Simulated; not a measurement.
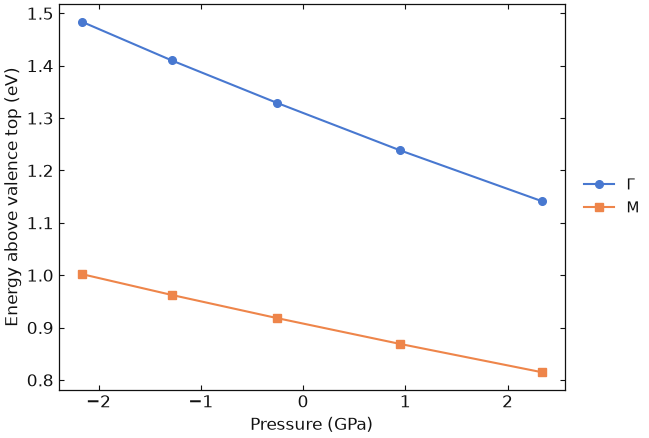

Lowest conduction level at Γ, counted from the valence-band top at M, and the lowest one over the whole k mesh, at M.

System: CsCl-type SrTe, space group Pm-3m, 2 atoms in the cell. The cell is scaled uniformly. r2SCAN, all-electron LAPW, no spin polarisation, no spin-orbit coupling, 6×6×6 k mesh, Fermi-Dirac smearing of 0.01 eV.

How does each level move from −2.2 GPa to 2.3 GPa?

Answer. Γ falls by 0.34 eV and M falls by 0.19 eV.

What are the pressure coefficients?

Answer. Straight lines through the points have slopes of −76 at Γ and −42 at M (meV per GPa).

The values:
```csv
pressure,Γ (eV),M (eV),volume (Å³/atom)
−2.2 GPa,1.48,1.00,36.21
−1.3 GPa,1.41,0.96,35.18
−0.3 GPa,1.33,0.92,34.16
0.9 GPa,1.24,0.87,33.13
2.3 GPa,1.14,0.81,32.12
```

Spin-orbit coupling is left out, which matters for Te. LDA, GGA and most meta-GGA functionals understate gaps. The usual form of SrTe is rocksalt.

Timing: 5 timed runs behind this (inputs of 2 atoms) took 7.8 to 12 s of wall time each (median 8.3 s), on one thread (processor not recorded). The program was a development build.
